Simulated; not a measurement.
# HfO2 (P2_1/c) in the unnamed code: notebook

The runs below take HfO2 through single point, equation of state, with PBE.

Everything below comes from runs of the unnamed code. Logs are shortened: lines on timing, memory, paths and dates and some standing lists are left out, and cuts for length are marked.

## (1) The structure

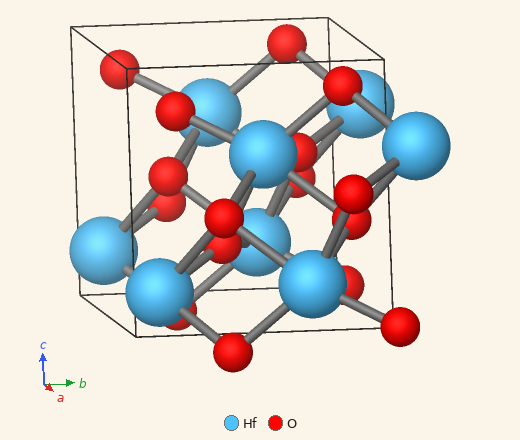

The structure, seen slightly off an axis (hafnium blue, oxygen red).

## (2) Single point, PBE, 10.84 Å³/atom (volume scaled by 0.94)

Contents of input.yaml:

```yaml
crystal:
  lattice:
    - [5.0135217044, 0.0, 0.0]
    - [0.0, 5.079839684, 0.0]
    - [-0.8411344054, 0.0, 5.1074318236]
  atoms:
    - { symbol: Hf, position: [0.2755, 0.4603, 0.708] }
    - { symbol: Hf, position: [0.7245, 0.9603, 0.792] }
    - { symbol: Hf, position: [0.7245, 0.5397, 0.292] }
    - { symbol: Hf, position: [0.2755, 0.0397, 0.208] }
    - { symbol: O, position: [0.0742, 0.1684, 0.8467] }
    - { symbol: O, position: [0.9258, 0.6684, 0.6533] }
    - { symbol: O, position: [0.9258, 0.8316, 0.1533] }
    - { symbol: O, position: [0.0742, 0.3316, 0.3467] }
    - { symbol: O, position: [0.4487, 0.7419, 0.9801] }
    - { symbol: O, position: [0.5513, 0.2419, 0.5199] }
    - { symbol: O, position: [0.5513, 0.2581, 0.0199] }
    - { symbol: O, position: [0.4487, 0.7581, 0.4801] }
hamiltonian:
  xc: pbe
  pseudopotentials: { kind: paw, source: jth }
kpoints:
  mp_grid: { grid: [5, 5, 5] }
scf:
  occupations: { method: fermi_dirac, width: 0.05 }
output:
  forces: true
  stress: true
  eigenvalues: true
  write_density: true
  write_potential: true
  elf: true
  volumetric_format: npy
```

Potentials or basis: JTH PAW.

Started as:

```console
> dft run input.yaml --threads 2 --pin off --max-ram 5120MiB --backend cpu --events-out ev --progress --plain --runs-dir out
```

The log of the run:

```text
Warning: the checks of this Hf dataset prove no rule for summing its radial tables, as where they were carried onto another mesh than they were made on, and Gregory's rule is taken, under which a leading mesh point left out moves its sums only by what lay on the interval it spanned. That does not make them correct, and they differ from Quantum ESPRESSO's on this file; a re-export a fraction of a mesh step off can move them. hamiltonian.pseudopotentials.radial_quadrature: simpson_from_first_knot sums it by `pw.x`'s rule; on a PAW file no value gives `pw.x`'s numbers. What more to know: hamiltonian.pseudopotentials.radial_quadrature, in the input reference
Warning: the checks of this O dataset prove no rule for summing its radial tables, as where they were carried onto another mesh than they were made on, and Gregory's rule is taken, under which a leading mesh point left out moves its sums only by what lay on the interval it spanned. That does not make them correct, and they differ from Quantum ESPRESSO's on this file; a re-export a fraction of a mesh step off can move them. hamiltonian.pseudopotentials.radial_quadrature: simpson_from_first_knot sums it by `pw.x`'s rule; on a PAW file no value gives `pw.x`'s numbers. What more to know: hamiltonian.pseudopotentials.radial_quadrature, in the input reference
Warning: RAYON_NUM_THREADS=2 ignored (pool sized by the plan → 2); use --threads N
Engine: dft, aarch64-unknown-linux-gnu
Pseudopotentials: kind: paw
Pseudopotential: Hf, paw, valence charge 12, recommended cutoff 1230 eV (normal), Hf.paw
Pseudopotential: O, paw, valence charge 6, recommended cutoff 1380 eV (normal), O.paw
Functional definition: PBE
  parameter kappa = 0.804
  parameter beta = 0.06672455060314922
  exchange = pbe_x(kappa = kappa, mu = beta*pi^2/3)
  correlation = pbe_c(beta = beta)
Crystal: 12 atoms, lattice volume = 130.075 Å³
Basis set: ecut = 1380 eV, 15133 PW (Γ), exchange–correlation on 128×128×128 points (8 copies of the dense FFT grid, shifted against one another)
Bands: 60, of which v1, the nominal top of the filled ones, is band 48 counted from 1 (47 counted from 0)
Symmetry: 4 space group operations
Space group: P21/c (ITA 14), of the structure as read, at distance tolerance 5.1e-5 Å
k-points: 39 of 125
Non-local potential: Hf, projectors of the file, l = 0: 2, l = 1: 2, l = 2: 2
Non-local potential: O, projectors of the file, l = 0: 2, l = 1: 2
[... 20 lines left out ...]
Harris-Foulkes:  -42451.022740 eV  (|F-HF|=7.76e-9)
Internal energy: -42451.022740 eV  (E = F + TS)
E sigma→0 (E₀):  -42451.022740 eV
Fermi energy:    14.157917 eV
--- Per-component energies (eV) ---
  E_band       = -416.792969
  E_kinetic    = 2255.741833
  E_local      = -2051.849631  (includes V_loc(G=0)·N_el)
  E_nonlocal   = -1745.274968
  E_hartree    = 1585.310938
  E_xc         = -1637.784190
  E_vxc        = -1278.988946  (∫ρ·V_xc dr)
  E_paw        = -33637.918305  (= ΣΔE_a)
  E_vpaw       = -767.045902  (= ΣTr[D̂ρ^β])
  E_aug_tail   = 0.000094  (compensation charges beyond the density's cutoff)
  E_ewald      = -7219.248510
  E_smearing   = -0.000000  (= −TS)
  E_closure    = -0.000000  (closes the sum)
  Σ components = -42451.022740   (vs F -42451.022740, Δ=0.00e0)
--- Forces (eV/Å), atoms counted from 1 ---
  atom   1  Hf     0.56214545     0.16467737     0.24318695
  atom   2  Hf    -0.56214545     0.16467737    -0.24318695
  atom   3  Hf    -0.56214545    -0.16467737    -0.24318695
  atom   4  Hf     0.56214545    -0.16467737     0.24318695
  atom   5  O     -0.52910238    -0.23545538    -0.32739601
  atom   6  O      0.52910238    -0.23545538     0.32739601
  atom   7  O      0.52910238     0.23545538     0.32739601
  atom   8  O     -0.52910238     0.23545538    -0.32739601
  atom   9  O     -0.35663972     0.05790045     0.00597387
  atom  10  O      0.35663972     0.05790045    -0.00597387
  atom  11  O      0.35663972    -0.05790045    -0.00597387
  atom  12  O     -0.35663972    -0.05790045     0.00597387
  max |Σ_I F_I| component: 1.67e-16 eV/Å
--- Stress (GPa, compression-positive) ---
       21.209355      -0.000000       1.444477
       -0.000000      20.917392      -0.000000
        1.444477      -0.000000      21.204164
  P = ⅓ Tr σ = 21.1103 GPa (211.103 kbar)
--- Band table (eV; the first three rows and the last of 39) ---
  k-point 0: bands = ["-48.0889", "-48.0615", "-48.0568", "-48.0561", "-17.3395", "-17.3004", "-17.2763", "-17.0051", "-16.9249", "-16.8835", "-16.8454", "-16.8049", "-16.7666", "-16.7444", "-16.6917", "-16.6243", "-6.3681", "-4.9169", "-4.7148", "-4.6924", "-4.0760", "-4.0724", "-3.8934", "-3.7454", "6.2292", "6.2922", "6.9063", "7.0705", "7.2021", "7.5660", "8.5161", "8.7570", "8.9126", "9.1183", "9.1692", "9.2701", "9.9567", "10.0089", "10.0691", "10.0810", "10.3384", "10.8007", "10.8976", "10.9722", "11.4212", "11.5145", "11.8624", "11.9556", "16.7428", "17.3754", "17.5691", "17.8288", "18.0169", "18.2952", "18.7354", "18.7426", "19.0120", "19.1524", "19.8490", "19.8792"]
  k-point 1: bands = ["-48.0861", "-48.0635", "-48.0568", "-48.0567", "-17.3064", "-17.2500", "-17.2493", "-17.0432", "-16.9617", "-16.8644", "-16.8402", "-16.8278", "-16.7689", "-16.7395", "-16.6997", "-16.6749", "-6.1838", "-4.8589", "-4.7186", "-4.6903", "-4.2075", "-4.0920", "-3.9790", "-3.7880", "6.3557", "6.5131", "7.1547", "7.1609", "7.4105", "7.6763", "8.3293", "8.6291", "8.6520", "9.0235", "9.2475", "9.3902", "9.6047", "9.8620", "10.0748", "10.2854", "10.3718", "10.5690", "10.7407", "11.1402", "11.1432", "11.4659", "11.7213", "11.8032", "16.8181", "17.3047", "17.3668", "17.9167", "18.2688", "18.3179", "18.9096", "18.9662", "19.1603", "19.3238", "19.5671", "19.9025"]
  k-point 2: bands = ["-48.0789", "-48.0702", "-48.0571", "-48.0570", "-17.2160", "-17.1852", "-17.1424", "-17.0883", "-17.0683", "-16.9278", "-16.8200", "-16.8136", "-16.7878", "-16.7606", "-16.7287", "-16.7178", "-5.6977", "-5.0964", "-4.7207", "-4.6462", "-4.2292", "-4.1506", "-4.1095", "-3.9293", "6.7378", "7.1166", "7.1683", "7.5006", "7.8745", "7.9496", "8.0853", "8.1799", "8.2734", "9.0161", "9.1599", "9.2313", "9.4107", "9.7398", "9.7667", "10.2463", "10.2847", "10.4957", "10.6256", "11.0572", "11.2654", "11.3323", "11.3828", "11.5770", "16.9649", "17.1212", "17.4397", "17.6345", "18.4675", "18.5798", "19.1151", "19.1697", "19.2997", "19.3612", "20.0573", "20.0585"]
  k-point 38: bands = ["-48.0745", "-48.0701", "-48.0602", "-48.0584", "-17.2923", "-17.2604", "-17.2009", "-17.1449", "-16.9769", "-16.8929", "-16.8298", "-16.7928", "-16.7528", "-16.7356", "-16.6988", "-16.6761", "-5.5097", "-5.1945", "-4.8089", "-4.7456", "-4.2564", "-4.1872", "-3.9354", "-3.9202", "6.9608", "7.2180", "7.3701", "7.5300", "7.6650", "7.8073", "7.9856", "8.0927", "8.5917", "9.0072", "9.1671", "9.3917", "9.5367", "9.6399", "10.0436", "10.2710", "10.3232", "10.6662", "10.7227", "10.7520", "11.0028", "11.0947", "11.1814", "11.3193", "16.9076", "17.0580", "17.4875", "17.7615", "18.1881", "18.2483", "18.5963", "18.7630", "18.9768", "19.3275", "19.9106", "20.1880"]
```

Wall time 66 s (2 threads of Arm Neoverse V1, shared host); peak memory 1.6 GiB.

Results:

- Free energy: -42451.0227 eV
- Pressure: 21.1 GPa
- Largest force: 0.665 eV/Å
- Band gap on the k mesh: 4.39 eV, indirect (least direct gap 4.44 eV)

Caveat: odd divisions of the mesh miss points on the zone boundary, where band edges often lie, so the gap on the mesh can be too wide; spin-orbit coupling is left out, which moves the levels of the heavy elements.

## (3) Single point, PBE, 11.07 Å³/atom (volume scaled by 0.96)

Edit input.yaml of step 2 so:

```diff
@@ -2,5 +2,5 @@
   lattice:
-    - [5.0135217044, 0.0, 0.0]
-    - [0.0, 5.079839684, 0.0]
-    - [-0.8411344054, 0.0, 5.1074318236]
+    - [5.0488293586, 0.0, 0.0]
+    - [0.0, 5.1156143815, 0.0]
+    - [-0.8470580823, 0.0, 5.1434008384]
   atoms:
@@ -29,5 +29 @@
   eigenvalues: true
-  write_density: true
-  write_potential: true
-  elf: true
-  volumetric_format: npy
```

Potentials or basis: JTH PAW.

Started as:

```console
> dft run input.yaml --threads 2 --pin off --max-ram 5120MiB --backend cpu --events-out ev --progress --plain --runs-dir out
```

Wall time 50 s (2 threads of Arm Neoverse V1, shared host); peak memory 1.6 GiB.

The run converged. Its results:

- Free energy: -42451.3298 eV
- Pressure: 14.6 GPa
- Largest force: 0.588 eV/Å
- Band gap on the k mesh: 4.32 eV, indirect (least direct gap 4.38 eV)

Caveat: odd divisions of the mesh miss points on the zone boundary, where band edges often lie, so the gap on the mesh can be too wide; spin-orbit coupling is left out, which moves the levels of the heavy elements.

## (4) Single point, PBE, 11.30 Å³/atom (volume scaled by 0.98)

Edit input.yaml of step 3 so:

```diff
@@ -2,5 +2,5 @@
   lattice:
-    - [5.0488293586, 0.0, 0.0]
-    - [0.0, 5.1156143815, 0.0]
-    - [-0.8470580823, 0.0, 5.1434008384]
+    - [5.0836499717, 0.0, 0.0]
+    - [0.0, 5.1508955956, 0.0]
+    - [-0.8529000468, 0.0, 5.1788736893]
   atoms:
```

Started as:

```console
> dft run input.yaml --threads 2 --pin off --max-ram 5120MiB --backend cpu --events-out ev --progress --plain --runs-dir out
```

Run time: 49 s. Hardware: 2 threads of Arm Neoverse V1, shared host; peak memory 1.7 GiB.

Results (log left out):

| Item | Value |
| --- | --- |
| Free energy | -42451.5293 eV |
| Pressure | 8.7 GPa |
| Largest force | 0.520 eV/Å |
| Band gap on the k mesh | 4.25 eV, indirect (least direct gap 4.31 eV) |

Caveat: odd divisions of the mesh miss points on the zone boundary, where band edges often lie, so the gap on the mesh can be too wide; spin-orbit coupling is left out, which moves the levels of the heavy elements.

## (5) Single point, PBE, 11.53 Å³/atom

Edit input.yaml of step 4 so:

```diff
@@ -2,5 +2,5 @@
   lattice:
-    - [5.0836499717, 0.0, 0.0]
-    - [0.0, 5.1508955956, 0.0]
-    - [-0.8529000468, 0.0, 5.1788736893]
+    - [5.118, 0.0, 0.0]
+    - [0.0, 5.1857, 0.0]
+    - [-0.8586630598, 0.0, 5.2138671406]
   atoms:
```

Started as:

```console
> dft run input.yaml --threads 2 --pin off --max-ram 5120MiB --backend cpu --events-out ev --progress --plain --runs-dir out
```

It took 55 s on 2 threads of Arm Neoverse V1, shared host; peak memory 1.7 GiB.

Results (log left out):

```yaml
Free_energy: -42451.6320 eV
Pressure: 3.3 GPa
Largest_force: 0.460 eV/Å
Band_gap_on_the_k_mesh: 4.18 eV, indirect (least direct gap 4.24 eV)
```

Caveat: odd divisions of the mesh miss points on the zone boundary, where band edges often lie, so the gap on the mesh can be too wide; spin-orbit coupling is left out, which moves the levels of the heavy elements.

## (6) Single point, PBE, 11.76 Å³/atom (volume scaled by 1.02)

Edit input.yaml of step 5 so:

```diff
@@ -2,5 +2,5 @@
   lattice:
-    - [5.118, 0.0, 0.0]
-    - [0.0, 5.1857, 0.0]
-    - [-0.8586630598, 0.0, 5.2138671406]
+    - [5.1518950275, 0.0, 0.0]
+    - [0.0, 5.220043385, 0.0]
+    - [-0.8643497359, 0.0, 5.2483970684]
   atoms:
```

Potentials or basis: JTH PAW.

Started as:

```console
> dft run input.yaml --threads 2 --pin off --max-ram 5120MiB --backend cpu --events-out ev --progress --plain --runs-dir out
```

Run time: 58 s. Hardware: 2 threads of Arm Neoverse V1, shared host; peak memory 1.7 GiB.

It converged, with:

```
Free energy            : -42451.6474 eV
Pressure               : -1.5 GPa
Largest force          : 0.409 eV/Å
Band gap on the k mesh : 4.11 eV, indirect (least direct gap 4.18 eV)
```

Caveat: odd divisions of the mesh miss points on the zone boundary, where band edges often lie, so the gap on the mesh can be too wide; spin-orbit coupling is left out, which moves the levels of the heavy elements.

## (7) Single point, PBE, 11.99 Å³/atom (volume scaled by 1.04)

Edit input.yaml of step 6 so:

```diff
@@ -2,5 +2,5 @@
   lattice:
-    - [5.1518950275, 0.0, 0.0]
-    - [0.0, 5.220043385, 0.0]
-    - [-0.8643497359, 0.0, 5.2483970684]
+    - [5.1853498288, 0.0, 0.0]
+    - [0.0, 5.2539407204, 0.0]
+    - [-0.8699625537, 0.0, 5.2824785238]
   atoms:
```

Started as:

```console
> dft run input.yaml --threads 2 --pin off --max-ram 5120MiB --backend cpu --events-out ev --progress --plain --runs-dir out
```

Wall time 59 s (2 threads of Arm Neoverse V1, shared host); peak memory 1.8 GiB.

It converged, with:

- Free energy: -42451.5843 eV
- Pressure: -5.8 GPa
- Largest force: 0.368 eV/Å
- Band gap on the k mesh: 4.04 eV, indirect (least direct gap 4.11 eV)

Caveat: odd divisions of the mesh miss points on the zone boundary, where band edges often lie, so the gap on the mesh can be too wide; spin-orbit coupling is left out, which moves the levels of the heavy elements.

## (8) Single point, PBE, 12.22 Å³/atom (volume scaled by 1.06)

Edit input.yaml of step 7 so:

```diff
@@ -2,5 +2,5 @@
   lattice:
-    - [5.1853498288, 0.0, 0.0]
-    - [0.0, 5.2539407204, 0.0]
-    - [-0.8699625537, 0.0, 5.2824785238]
+    - [5.2183784252, 0.0, 0.0]
+    - [0.0, 5.2874062132, 0.0]
+    - [-0.8755038659, 0.0, 5.316125791]
   atoms:
@@ -29 +29,5 @@
   eigenvalues: true
+  write_density: true
+  write_potential: true
+  elf: true
+  volumetric_format: npy
```

Started as:

```console
> dft run input.yaml --threads 2 --pin off --max-ram 5120MiB --backend cpu --events-out ev --progress --plain --runs-dir out
```

Run time: 81 s. Hardware: 2 threads of Arm Neoverse V1, shared host; peak memory 1.8 GiB.

The run converged. Its results:

- Free energy: -42451.4502 eV
- Pressure: -9.7 GPa
- Largest force: 0.337 eV/Å
- Band gap on the k mesh: 3.97 eV, indirect (least direct gap 4.05 eV)

Caveat: odd divisions of the mesh miss points on the zone boundary, where band edges often lie, so the gap on the mesh can be too wide; spin-orbit coupling is left out, which moves the levels of the heavy elements.

## (9) Equation of state, PBE

Potentials or basis: JTH PAW.

No new run: the results of the series are fitted here.

Results:

| Property | Result |
| --- | --- |
| Equilibrium volume | 11.69 Å³/atom |
| Bulk modulus at fixed shape and positions | 238 GPa |
| Pressure derivative of the bulk modulus | 4.3 |

Energy against volume, from the lowest point:
```tsv
volume (Å³/atom)	energy (meV/atom)
10.840	52.06
11.070	26.47
11.301	9.84
11.532	1.29
11.762	0.00
11.993	5.26
12.223	16.43
```

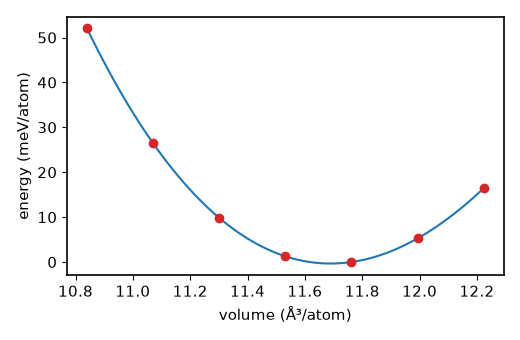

The points and the Birch-Murnaghan fit.

Caveat: the cell was scaled at fixed shape and fractional positions, which overstates the stiffness of a crystal with free parameters, most of all of layers and chains. Spin-orbit coupling is left out, which matters for the levels of Hf.
